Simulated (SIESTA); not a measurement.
**Energy of CuCl$_{2}$ along an even scaling of the cell**

System: CuCl$_{2}$ (3 atoms in the cell).
Method: Kohn-Sham DFT of a periodic cell, PBEsol, PseudoDojo 0.4 standard, converted to PSML, no spin polarisation (SIESTA 5.4.2).

The 7 runs differ only in the geometry, by an even scaling of the cell at fixed fractional positions. The structure derives from a Materials Project entry.

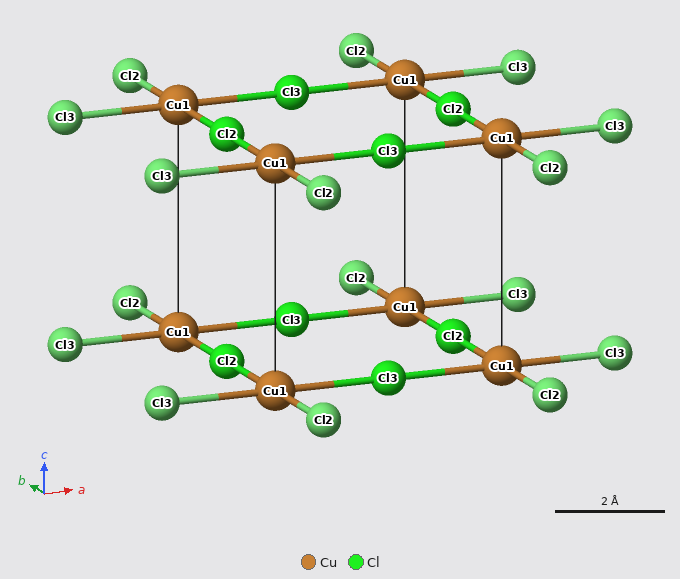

Figure 1. The structure of run 4 (ball-and-stick view of the cell of the calculation, seen slightly off an axis; neighbours outside the cell are drawn fainter; atoms are numbered from 1 in the order of the input). An atom can appear more than once, as a periodic image.

### Input of run 4
```
SystemName                      CuCl2
SystemLabel                     CuCl2
NumberOfSpecies                 2
NumberOfAtoms                   3
%block ChemicalSpeciesLabel
  1  29 Cu
  2  17 Cl
%endblock ChemicalSpeciesLabel

LatticeConstant                 1.0 Ang
%block LatticeVectors
     4.5206480000     0.0000000000     0.0000000000
     0.0000000000     4.5206480000     0.0000000000
     0.0000000000     0.0000000000     4.3177120000
%endblock LatticeVectors
AtomicCoordinatesFormat         Fractional
%block AtomicCoordinatesAndAtomicSpecies
     0.0000000000     0.0000000000     0.0000000000  1  Cu
     0.0000000000     0.5000000000     0.0000000000  2  Cl
     0.5000000000     0.0000000000     0.0000000000  2  Cl
%endblock AtomicCoordinatesAndAtomicSpecies

%block kgrid.MonkhorstPack
    6   0   0  0.0
    0   6   0  0.0
    0   0   6  0.0
%endblock kgrid.MonkhorstPack
XC.Functional                   GGA
XC.Authors                      PBEsol
PAO.BasisSize                   DZP
PAO.EnergyShift                 0.003 Ry
Mesh.Cutoff                     800 Ry
OccupationFunction              FD
ElectronicTemperature           0.05 eV
MaxSCFIterations                120
SCF.MustConverge                false
SCF.Mixer.Method                Pulay
SCF.Mixer.Weight                0.25
SCF.Mixer.History               8
SCF.DM.Tolerance                5.0e-05
SCF.H.Tolerance                 1.0e-03 eV
WriteForces                     true
Charge.Mulliken                 end
%block PAO.Basis
  Cu 5
  n=3 0 2
    2.374 0.000
  n=4 0 2
    7.224 0.000
  n=3 1 2
    2.662 0.000
  n=4 1 1
    7.224
  n=3 2 2
    4.908 0.000
%endblock PAO.Basis
```

Command:
```bash
siesta CuCl2.fdf > CuCl2.out 2>&1
```

Lattice vectors (Å) and fractional positions of run 4:
```
   4.520648    0.000000    0.000000
   0.000000    4.520648    0.000000
   0.000000    0.000000    4.317712
Cu  0.000000  0.000000  0.000000
Cl  0.000000  0.500000  0.000000
Cl  0.500000  0.000000  0.000000
```

Run 5 differs from it as follows:
```diff
-     4.5206480000     0.0000000000     0.0000000000
-     0.0000000000     4.5206480000     0.0000000000
-     0.0000000000     0.0000000000     4.3177120000
+     4.5505869387     0.0000000000     0.0000000000
+     0.0000000000     4.5505869387     0.0000000000
+     0.0000000000     0.0000000000     4.3463069525
```

### Results, with one run withheld

```csv
run,volume per atom (Å³),"free energy per atom, from the lowest run given (meV)",pressure (GPa)
1,27.648,5.97,1.78
2,28.236,1.29,0.80
3,28.824,0.00,−0.07
4,29.413,1.74,−0.85
5,30.001,?,?
6,30.589,12.79,−2.12
7,31.177,21.58,−2.65
```

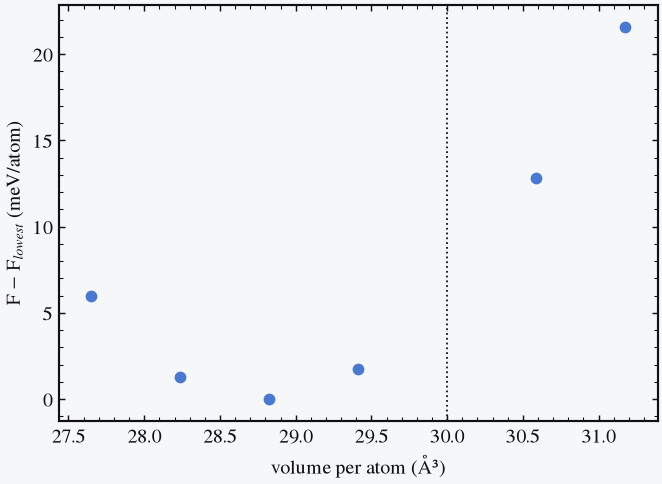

Figure 2. Free energy per atom of the runs given; the dotted line marks run 5.

Estimate the energy of run 5 from the others.

A cubic polynomial in V^(−2/3) (the Birch–Murnaghan form), fitted to the 6 runs given, misses them by at most 0.01 meV per atom. With x = V^(−2/3) − 0.10529 Å⁻², it reads F = 1.051 − 1732.1 x + 7.0612e+05 x² + 3.4951e+06 x³ (meV per atom). At run 5 it gives 6.09 meV per atom, and the run itself gives 6.10. The slope of the fit gives a pressure −dF/dV of −1.52 GPa there, and the run prints −1.51 GPa. The fit has its minimum at 28.770 Å³ per atom, where V d²F/dV² gives 40.4 GPa. Cell shape and fractional positions are held, so this is the stiffness under even scaling; the relaxed bulk modulus wasn't computed and can be far lower in a crystal of layers, chains or molecules like this one.

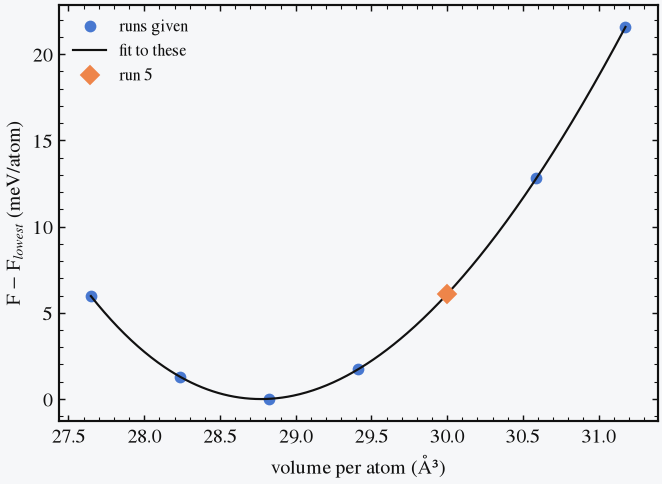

Figure 3. The fit and the withheld run.

### Some lines of the output (run 5)
```
[...]
outcell: Cell volume (Ang**3)        :     90.0026
stepf: Fermi-Dirac step function
siesta: Etot    =     -6010.058431
siesta: FreeEng =     -6010.094618
        iscf     Eharris(eV)        E_KS(eV)     FreeEng(eV)     dDmax    Ef(eV) dHmax(eV)
siesta: E_KS(eV) =            -6045.0863
siesta: E_KS - E_eggbox =     -6045.0863
siesta: Etot    =     -6045.086268
siesta: FreeEng =     -6045.116932
siesta:         Fermi =      -6.335569
siesta: Cell volume =         90.002635 Ang**3
    Orbital volume contribution        =           1.691122 eV
```

Notes: Points of doubt noted for this run: mulliken charges mean little with such far-reaching orbitals. The run has no spin polarisation, so a magnetic state may lie lower. With a small basis of atomic orbitals these values can differ much from converged plane-wave results.

Timing: 7 timed runs behind this (PBEsol single point; inputs of 3 atoms) needed 88 s to 2 min of wall time each (median 1.7 min), on one thread of Intel Xeon at 2.5 GHz (Skylake/Cascade Lake). The hosts were shared with other jobs, which can slow a run.
